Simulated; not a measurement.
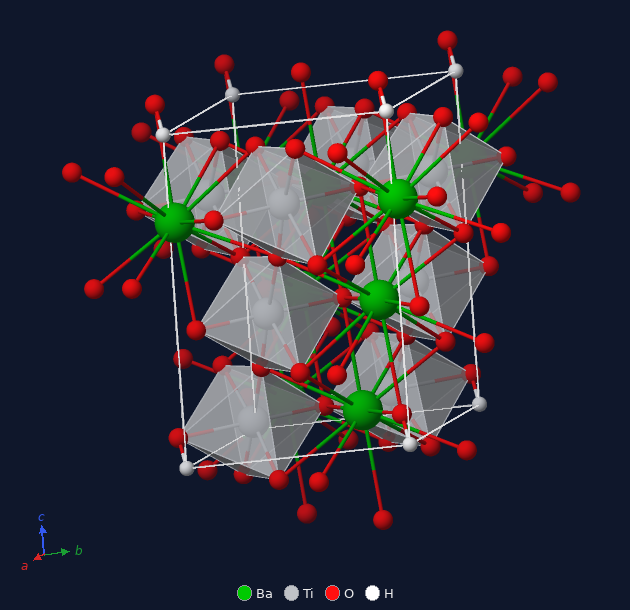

An orthographic polyhedral view of the structure, slightly off an axis. One simulation cell is framed, with atoms on its boundary repeated. A few atoms beyond the faces are included.

Pairs joined by sticks: Ba–O up to 3.55 Å, H–O up to 1.27 Å, O–Ti up to 2.39 Å (cut-off distances).

The composition is Ba6Ti6HO18.

### Which atoms are bonded to H?

Each H has one O.

### Which atoms are bonded to Ti?

Six O in a distorted octahedral arrangement.

### Is the bonded network molecular, chain-like, layered or three-dimensional?

The bonds build a three-dimensional framework.

### Identify the polyhedra and their connectivity.

The polyhedra are TiO6 octahedra; they share corners.

The starting point was a structure listed in the Materials Project, repeated into a supercell with a point defect put in. The atoms were relaxed in a fixed cell with the program, DFT PBE, scalar-relativistic, plane waves, PAW.

The PBE relaxation behind this (31 atoms in its input) took 4.4 min (wall time) on 8 threads of Arm Neoverse V2, with a peak memory of 2.4 GiB. The host was shared, and the program was a development build.
